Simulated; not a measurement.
System: O on a slab of content VO₂.

The given structure:
```yaml
crystal:
  lattice:
    - [2.80230, 0.00000, 0.00000]
    - [0.00000, 4.53610, 0.00000]
    - [0.00000, 0.00000, 25.62840]
  atoms:
    - { symbol: O, position: [0.50000, 0.20107, 0.33166] }
    - { symbol: V, position: [0.00000, 0.00000, 0.36725] }
    - { symbol: O, position: [0.50000, 0.79893, 0.40284] }
    - { symbol: O, position: [0.00000, 0.29893, 0.42016] }
    - { symbol: V, position: [0.50000, 0.50000, 0.45575] }
    - { symbol: O, position: [0.00000, 0.70107, 0.49134] }
    - { symbol: O, position: [0.50000, 0.20236, 0.51040] }
    - { symbol: V, position: [0.00000, 0.00033, 0.54333] }
    - { symbol: O, position: [0.50000, 0.77584, 0.58098] }
    - { symbol: O, position: [0.00000, 0.25901, 0.60234] }
    - { symbol: V, position: [0.50000, 0.51174, 0.63022] }
    - { symbol: O, position: [0.00000, 0.60922, 0.67082] }
```

How it was computed, with an electronic-structure code: adsorption at several starting sites on a slab cut from the named crystal, one adsorbate a surface cell, the lower planes held, the adsorption energy counts from the clean slab and the free, spin-polarised adsorbate, negative where bound, plane waves with PAW datasets, Γ-centred k mesh. Level: PBEsol, collinear spin.

- crystal formula: VO2
- crystal space group number: 136
- Miller index h: 1
- Miller index k: 0
- Miller index l: 0
- top plane: O
- bottom plane: O
- planes: 12
- surface cell: (1, 1)
- slab thickness as cut: 8.63 Å
- vacuum: 17 Å
- surface area: 12.71 Å²
- wave cutoff: 420 eV
- k mesh: 10×7×1
- occupations: Gaussian
- smearing width: 0.1 eV
- boundary: dipole corrected
- adsorbate: O

Sites are named by a rule of distances and placed in fractions of the cell vectors a and b; the slab's top layers relax too; key: 1 = top site at (0.00, 0.61); 2 = hollow site at (0.50, 0.11).

What does the calculation give for the adsorption energy of each starting site?

The adsorbate slid sideways from no. 1 (by 1.2 Å). Among these starts the lowest is no. 2, at −4.752 eV; no. 1 is 3.215 eV higher.

```tsv
starting site	adsorption energy (eV)	height over highest slab atom (Å)	lateral move (Å)	dipole change (e Å)
no. 1	-1.537	0.762	1.25	-0.075
no. 2	-4.752	0.590	0.35	-0.118
```

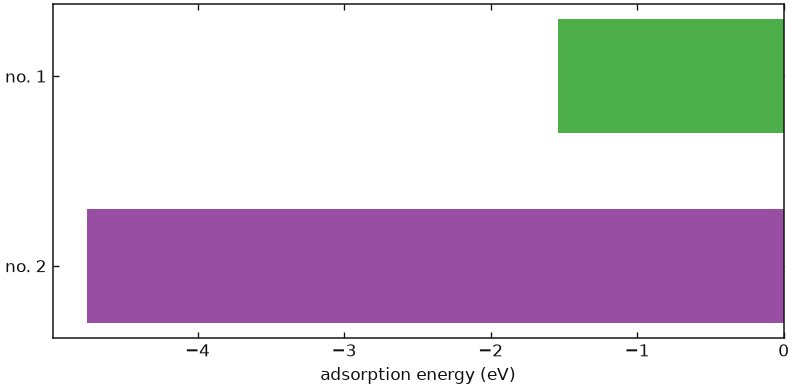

Keep in mind: another magnetic order may lie lower; starting moments lost; xc potential rough in thin density.

Cost: 3 timed runs behind this (PBEsol relaxation; inputs of 12 to 13 atoms) took 4.7 to 13 min of wall time each, on 2 threads of AMD EPYC 9R45 (Zen 5) or Intel Xeon at 2.5 GHz (Skylake/Cascade Lake). Launch command: `dft run input.yaml --threads 2 --pin off --max-ram 5120MiB --backend cpu --events-out ev --progress --plain --runs-dir out`. The hosts were shared, and the program was a development build.
